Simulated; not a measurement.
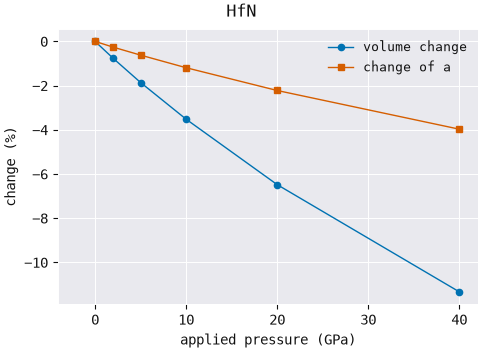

The picture above shows the volume change and change of a against applied pressure for HfN, space group P6_3/mmc (No. 194).

Cell as given: a = 3.159 Å, b = 3.159 Å, c = 5.451 Å, α = 90.00°, β = 90.00°, γ = 120.00°; 4 atoms.

Computed with an electronic-structure code: volume, enthalpy and cell of a crystal along a series of hydrostatic pressures at zero temperature, keeping its symmetry; changes are against the given cell; the k mesh follows the cell and the gap; plane waves with PAW datasets, Γ-centred k mesh. Level: PBE, no spin polarisation.

wave cutoff 420 eV; occupations Gaussian; k mesh at zero pressure 18×18×8; smearing width at zero pressure 0.1 eV.

The change of b equals the change of a.

The point at applied pressure −2 GPa is left out of the plot. What does the calculation give there?

```
applied pressure (GPa)  volume change (%)  change of a (%)
                    -2               0.80             0.27
```

Run times: 7 timed runs behind this (inputs of 4 atoms) took 36 s to 1.8 min of wall time each (median 77 s), on one thread of Arm Neoverse V1 or Arm Neoverse V2. For example: PBE cell relaxation, 90 s. The hosts were shared with other jobs. The program was a development build.
